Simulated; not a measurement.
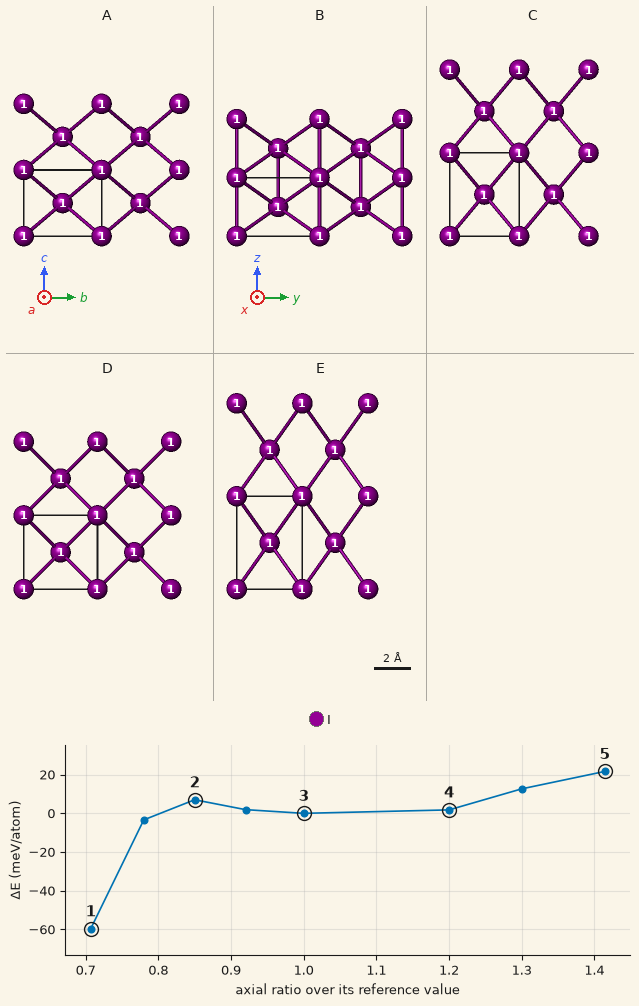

Energy scan for solid I (Im-3m), in which the ratio of the cell's length along z to its lengths across, counted as 1 for the reference, is changed at fixed volume (a tetragonal or Bain path), with the atoms kept at their fractional coordinates. x, y and z are the Cartesian axes of the input. The frames are shuffled; the numbered points of the plot belong to them. A ball-and-stick model of the conventional cell (2 times the calculation's cell), repeated 1 × 2 × 2 with one cell outlined, seen along the a axis. Lengths and directions refer to the drawn axes.

Computed with DFT PBE+D3(BJ), scalar-relativistic, plane waves, PAW. Settings: plane-wave cutoff 420 eV; k-point mesh 18 × 18 × 18; occupations gaussian; smearing width 0.15 eV; no spin polarisation. Energies (free energies at the smearing named) are counted from the cell as listed in its source, which wasn't relaxed.

Question: Which frame belongs to which numbered point?

Answer: Point 1 is frame B (the relative ratio 0.707, −59.6 meV/atom); 2 is frame A (the relative ratio 0.85, 7.0 meV/atom); 3 is frame D (the relative ratio 1.00, 0.0 meV/atom); 4 is frame C (the relative ratio 1.20, 1.8 meV/atom); 5 is frame E (the relative ratio 1.414, 21.6 meV/atom). Of the computed points the lowest is at the relative ratio 0.707, −59.6 meV/atom. Further local minima among the points: 1.00 (0.0 meV/atom). A local maximum lies at 0.85 (7.0 meV/atom). The energy is still falling at the end of the range, so the minimum along this coordinate lies there or beyond. At the ends of the scan the energy is −59.6 meV/atom (0.707) and 21.6 meV/atom (1.414). The unrelaxed reference is under a pressure of −1.9 GPa. The distortion takes the space group from Im-3m to I4/mmm. At the relative ratio 1.414 the cell of the drawing goes a 4.179 → 3.723 Å, b 4.179 → 3.723 Å, c 4.179 → 5.264 Å.

Limits of the set-up: an odd number of electrons was run without spin polarisation, which fails if the electron would localise.

Timing: 8 of the runs behind this (PBE+D3(BJ) single point) needed 4.6 to 12 s of wall time each (median 11 s), on one thread (processor not recorded). The program was a development build.
